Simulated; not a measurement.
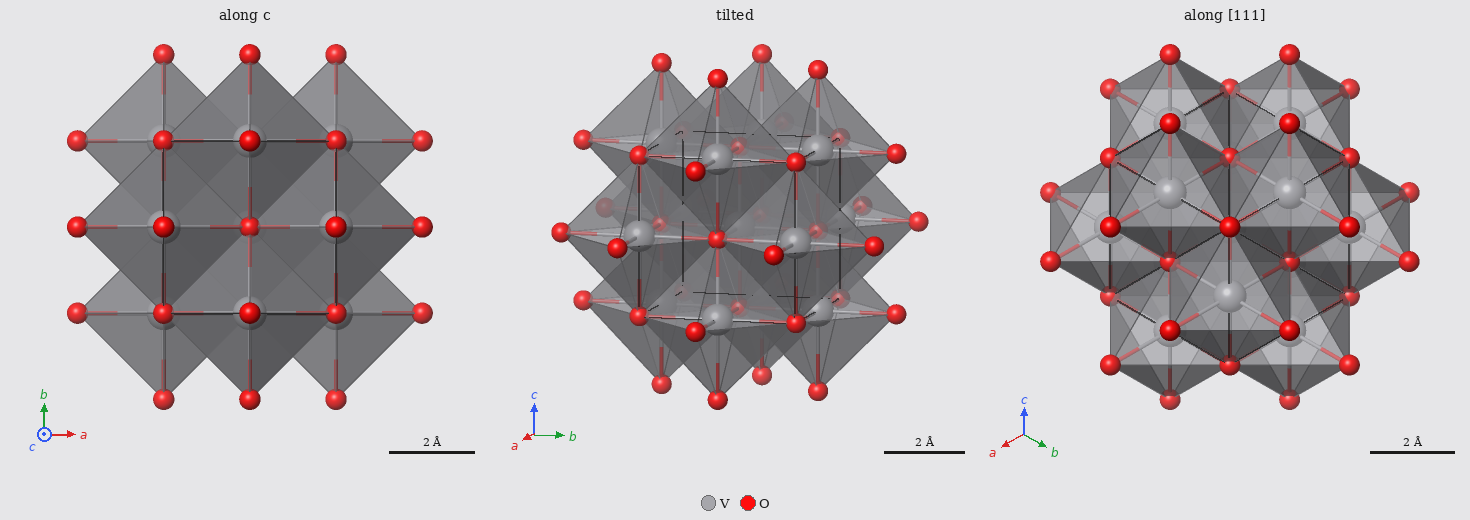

Polyhedral representation of a periodic structure, projected along the c axis, slightly off an axis and along [111]. Atoms at the boundary of the conventional unit cell (the box) are drawn once for each face, edge or corner they touch. A few atoms beyond the faces are included.

The composition is VO.

**Name the structure type.**

Rock salt (NaCl type).

**Give the coordination environment of V.**

Six O in an octahedral arrangement at about 2.0 Å. Some metal-metal contacts may not be counted.

**What extended units do the bonds make?**

The bonds build a three-dimensional framework.

**Which coordination polyhedra are shown, and how do they join?**

The polyhedra are VO6 octahedra; they share corners and edges.

Starting structure: a structure as deposited in the Crystallography Open Database. Earlier steps of the study may have refined or changed the cell and positions. It went into a calculation with the program.

At this level of theory the cell isn't at rest (compressed, at 24 GPa), so its distances can differ from those at equilibrium, the more so the softer the solid.

Cost: the PBE single point behind this (2 atoms in its input) took 22 s of wall time on one thread (processor not recorded). Launch command: `dft run input.yaml --threads 1 --pin off --max-ram 1228MiB --backend cpu --events-out ev --progress --plain --runs-dir out`. The program was a development build.
